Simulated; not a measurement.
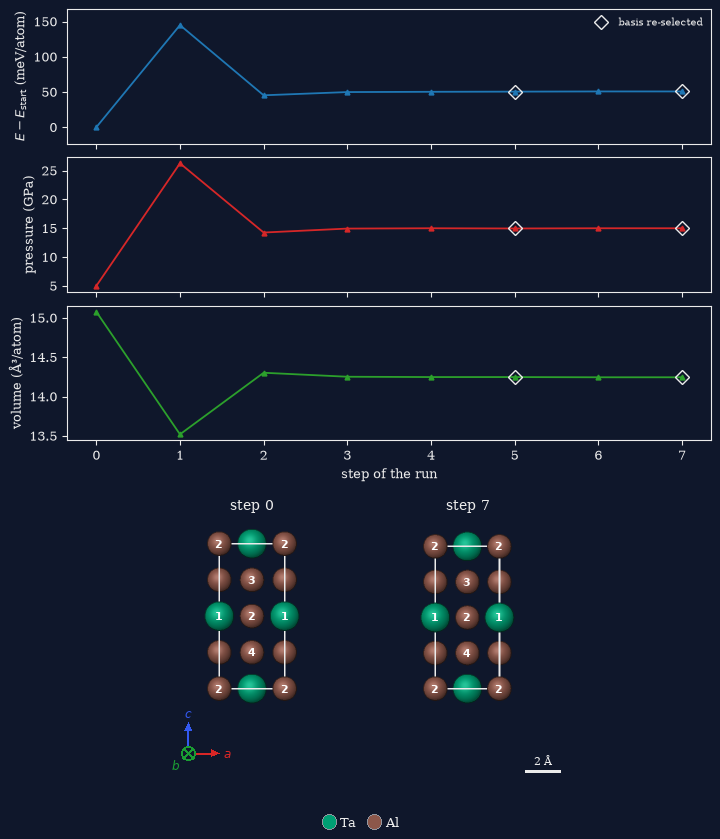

First and last geometry of a relaxation of solid TaAl$_{3}$ (set up in I4/mmm), with the history of the run. The picture is a spheres-only view of the conventional cell (2 times the calculation's cell), seen along the b axis. Lengths and directions refer to the drawn axes.

Case: relaxed at 15 GPa.

Computed with DFT PBEsol, scalar-relativistic, plane waves, PAW.

Input
```yaml
crystal:
  lattice:
    - [-1.8938952104, 1.8938952104, 4.2036125857]
    - [1.8938952104, -1.8938952104, 4.2036125857]
    - [1.8938952104, 1.8938952104, -4.2036125857]
  atoms:
    - { symbol: Ta, position: [0.5, 0.5, 0.0] }
    - { symbol: Al, position: [0.0, 0.0, 0.0] }
    - { symbol: Al, position: [0.75, 0.25, 0.5] }
    - { symbol: Al, position: [0.25, 0.75, 0.5] }
basis:
  ecutwfc: 420
kpoints:
  mp_grid: { grid: [16, 16, 16] }
hamiltonian:
  xc: pbesol
scf:
  occupations: { method: fermi_dirac, width: 0.15 }
output:
  forces: true
  stress: true
  eigenvalues: true
relax:
  adjacent_minimum: "off"
  f_tol: 0.001
  max_steps: 60
  cell: { stress_tol: 0.02, p_target: 15.0 }
```

Run as
```bash
dft run input.yaml --threads 1 --pin off --max-ram 3072MiB --backend cpu --events-out ev --progress --plain --runs-dir out
```

What do the curves and the structures tell?

It converged. After 5 accepted moves (7 points after the start) the energy has risen by 50.8 meV per atom. With the target pressure of 15 GPa, the enthalpy E + pV changes by −27.2 meV per atom. All forces vanish by symmetry, so only the cell relaxes. Pressure: 5.00 GPa at the start and 15.00 GPa at the end. The SCF was repeated twice at an unchanged geometry on a basis and grid sized afresh for the cell, which shifted the energy by 0.2 meV per atom at most. The atoms keep their places relative to the cell (all moves are under 0.005 Å). Cell: a = b 3.788 → 3.718 Å (−1.8 %), c 8.407 → 8.244 Å (−1.9 %). Volume −5.5 %. Near-neighbour distances that change, for instance: Al2–Al3 2.829 → 2.776 Å, Ta1–Al3 2.829 → 2.776 Å, Ta1–Al2 2.678 → 2.629 Å, Al3–Al4 2.678 → 2.629 Å. The space group stays I4/mmm (No. 139).

```tsv
step	E − E(0), meV/atom	pressure, GPa	volume, Å³/atom	note
0	0.00	5.00	15.078	
1	144.96	26.27	13.520	
2	45.34	14.26	14.303	
3	49.91	14.94	14.252	
4	50.30	15.00	14.248	
5	50.54	14.96	14.248	same geometry, new basis
6	50.79	15.00	14.245	
7	50.80	15.00	14.245	same geometry, new basis
```

Run time: a run of the PBEsol cell relaxation behind this (4 atoms in its input) needed 2.6 min (wall time) on one thread of Arm Neoverse V1, with a peak memory of 0.6 GiB. The host was shared, so the time is rough. The program was a development build.
